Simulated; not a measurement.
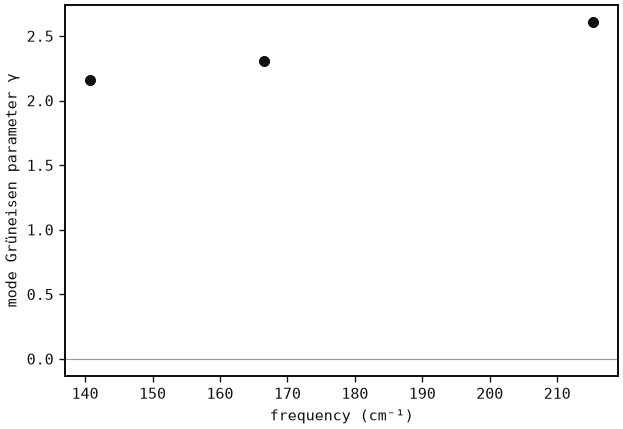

Calculation: mode Grüneisen parameters, minus d ln(frequency) over d ln(volume), from cells at 0.98 and 1.02 times the rest volume with shape and atoms relaxed, modes matched by rank; plane waves with PAW datasets, Γ-centred k mesh. Level: PBEsol, no spin polarisation.

wave cutoff 420 eV; k mesh 10×10×10; occupations Fermi–Dirac; smearing width 0.15 eV; phonon method linear response; q mesh 1×1×1.

The given structure:
```xyz
4
Lattice="3.9431 0.0000 0.0000 0.0000 3.9431 0.0000 0.0000 0.0000 3.9431" Properties=species:S:1:pos:R:3 pbc="T T T"
Sc    0.0000    0.0000    0.0000
Pd    0.0000    1.9715    1.9715
Pd    1.9715    0.0000    1.9715
Pd    1.9715    1.9715    0.0000
```

Caption: Mode Grüneisen parameters against frequency for ScPd₃, space group Pm-3m (No. 221).

They run from 2.16 to 2.61; none is negative, so every mode shown stiffens under compression.

Keep in mind: metal sensitive to the k mesh.

Wall-clock times: PBEsol single point (2 runs, 4 atoms), 6.2 to 6.4 s each; PBEsol cell relaxation (4 atoms), 32 s; PBEsol phonon run (3 runs), 4.1 to 4.2 min each. They ran on one thread of Arm Neoverse V1. This isn't a like-for-like benchmark. The hosts were shared, and the program was a development build.
